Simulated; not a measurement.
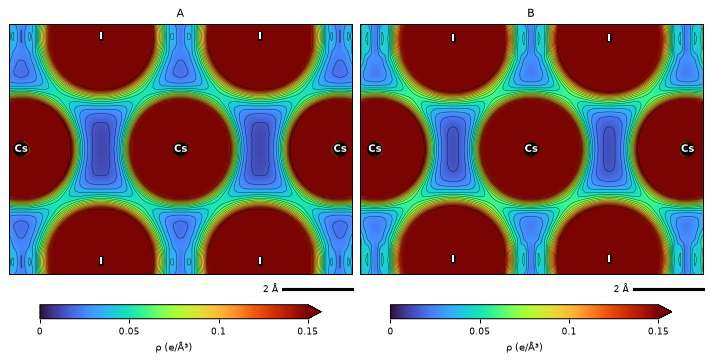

CsI. The valence pseudo-density of two cells that differ in size, on the (110) plane of each (indices in the axes of the calculation cell), at one length scale and on one colour scale: A has 49.5 Å³ an atom and B 46.7.

Computed with DFT, LDA, PAW with the program's default frozen-core files, scalar-relativistic.

The density is the valence pseudo-density of a PAW calculation; it isn't the true density close to the nuclei.

The larger cell:

```
CELL_PARAMETERS angstrom
4.62680 0.00000 0.00000
0.00000 4.62680 0.00000
0.00000 0.00000 4.62680
ATOMIC_POSITIONS crystal
Cs 0.00000 0.00000 0.00000
I 0.50000 0.50000 0.50000
```

The smaller cell: a = 4.536 Å, b = 4.536 Å, c = 4.536 Å, α = 90.00°, β = 90.00°, γ = 90.00°.

What changes from the larger cell to the smaller?

Answer. From the larger cell to the smaller, the shortest Cs–I contact goes from 4.01 to 3.93 Å, and the density at its midpoint from 0.05 to 0.06 e/Å³; the pressure goes from −1.7 to −1.2 GPa; the Kohn–Sham gap goes from 3.4 eV to 3.6 eV.

Of two timed runs behind this (inputs of 2 atoms), the shorter took 7.5 s of wall time and the longer 7.7 s, on one thread of Arm Neoverse N1. Launch command: `dft run input.yaml --threads 1 --pin off --max-ram 3072MiB --backend cpu --events-out ev --progress --plain --runs-dir out`. The hosts were shared, so the times are rough. The program was a development build.
